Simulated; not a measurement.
```xyz
3
Lattice="-2.6799 0.0000 -2.6799 -2.6799 2.6799 0.0000 0.0000 2.6799 -2.6799" Properties=species:S:1:pos:R:3 pbc="T T T"
Co   -5.2615    2.6617   -2.6811
Si   -1.4144    1.3378   -1.3152
Si   -4.0438    4.0402   -4.0435
```

Space group P1; changed on purpose from its base cell (all atoms moved at random, sigma 0.1 A a component); not relaxed (largest force 1.8 eV/Å); computed pressure about 2 GPa in this cell; computed without spin polarisation.

Method: DFT PBE, scalar-relativistic, plane waves, PAW.

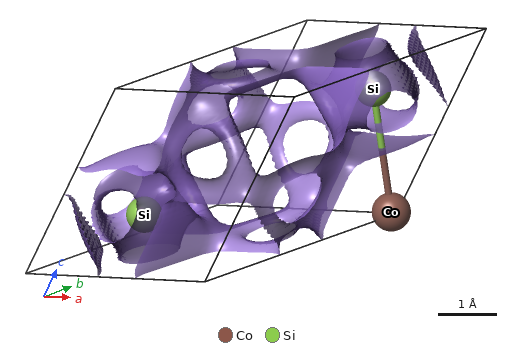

CoSi$_{2}$. Isosurface of the ELF at 0.6 (purple), seen at an oblique angle. Only the valence region is drawn (cores and ρ < 0.01 e/Å³ removed). Sticks mark near contacts.

### Describe the localisation domains.

At this value the surface marks out one network that runs through the whole crystal, counted in one cell of 3 atoms. Regions shared between cells count once.

Values along some short contacts:
Co–Si (2.20 Å): the ELF peaks at about 0.75 in the valence shell of Si, 0.8 Å from its nucleus, and is about 0.50 at the midpoint. Co–Si (2.25 Å): the ELF peaks at about 0.75 in the valence shell of Si, 0.8 Å from its nucleus, and is about 0.50 at the midpoint.

### Does the calculation make it a metal, or give it a gap?

It is metallic or semimetallic at this level of theory: no gap opens.

Timing: the PBE single point behind this (3 atoms in its input) needed 55 s on one thread of Intel Xeon Platinum 8488C (Sapphire Rapids), with a peak memory of 0.88 GiB. Command: `dft run input.yaml --threads 1 --pin off --max-ram 2560MiB --backend cpu --events-out ev --progress --plain --runs-dir out`. The host was shared with other jobs. The program was a development build.
